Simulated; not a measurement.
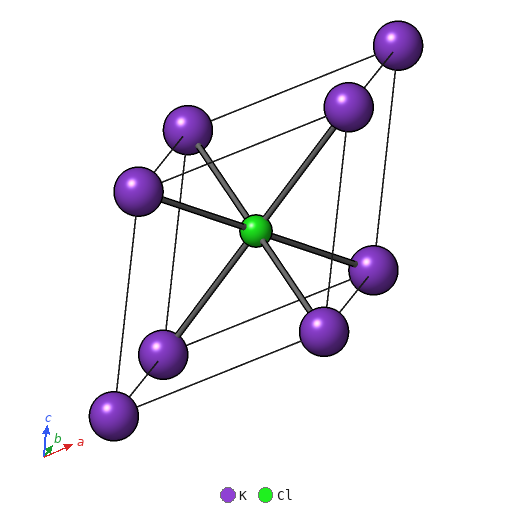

System: KCl, space group Fm-3m (No. 225). The picture shows the cell.

The given structure:
```yaml
crystal:
  lattice:
    - [0.00000, 3.15610, 3.15610]
    - [3.15610, 0.00000, 3.15610]
    - [3.15610, 3.15610, 0.00000]
  atoms:
    - { symbol: K, position: [0.00000, 0.00000, 0.00000] }
    - { symbol: Cl, position: [0.50000, 0.50000, 0.50000] }
```

Computed with an electronic-structure code: deformation of a crystal at fixed volume, lengths along the axis scaled against those across it, fractional coordinates fixed, by plane-wave density functional theory with PAW datasets, free energies less that of the undisturbed cell, pressure positive in compression; scalar-relativistic. Level: LDA, no spin polarisation.

```json
{"setting": "wave cutoff", "value": "420 eV"}
{"setting": "k mesh", "value": "8×8×8"}
{"setting": "occupations", "value": "Gaussian"}
{"setting": "smearing width", "value": "0.05 eV"}
{"setting": "k shift", "value": "(0, 0, 0) (mesh steps)"}
{"setting": "start", "value": "as given"}
{"setting": "path", "value": "tetragonal"}
{"setting": "axis direction", "value": "(0, 0, 1) (Cartesian unit vector)"}
```

What does the calculation give for the energy change, pressure and gap on the k mesh against relative axial ratio? The relative axial ratio takes the values 0.707, 0.780, 0.850, 1.000, 1.200, 1.300, 1.414.

The energy change is 459 meV/atom at relative axial ratio 0.707 and 165 meV/atom at 1.414; the lowest computed point is at relative axial ratio 1.000 (0 meV/atom). The pressure goes from 6.898 GPa at relative axial ratio 0.707 to 3.020 GPa at 1.414, not monotonically, with a low of −2.082 GPa at 1.000, and changes sign near 0.84 and 1.24. The gap on the k mesh stays open and runs from 3.505 eV at relative axial ratio 0.707 to 4.339 eV at 1.414, with its largest value, 4.713 eV, at 1.000.

```csv
axial ratio relative to the start,energy change (meV/atom),pressure (GPa),gap on the k mesh (eV)
0.707,459,6.898,3.505
0.780,184,2.018,4.156
0.850,64,-0.491,4.484
1.000,0,-2.082,4.713
1.200,46,-0.576,4.585
1.300,93,0.924,4.479
1.414,165,3.020,4.339
```

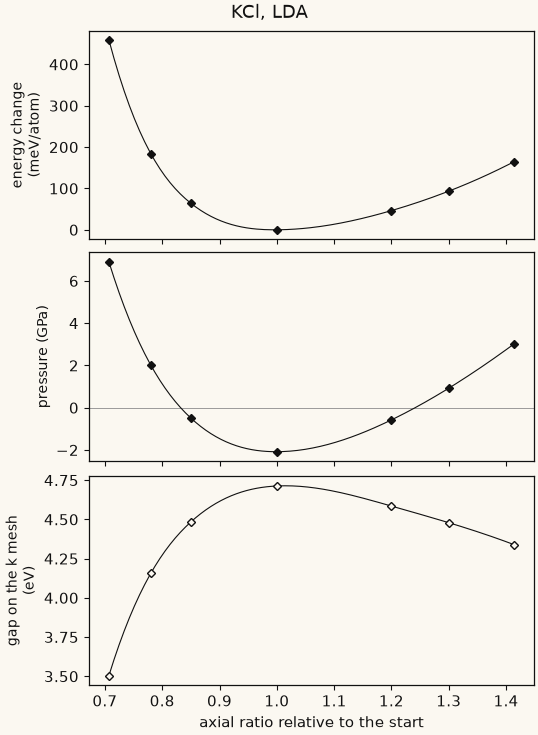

Limits of the calculation: reference crystal is not relaxed.

Time and hardware: 7 of the runs behind this (LDA single point; inputs of 2 atoms) took 2.5 to 5.5 s of wall time each (median 4 s), on one thread (processor not recorded). Launch command: `dft run input.yaml --threads 1 --pin off --max-ram 1228MiB --backend cpu --events-out ev --progress --plain --runs-dir out`. The program was a development build.
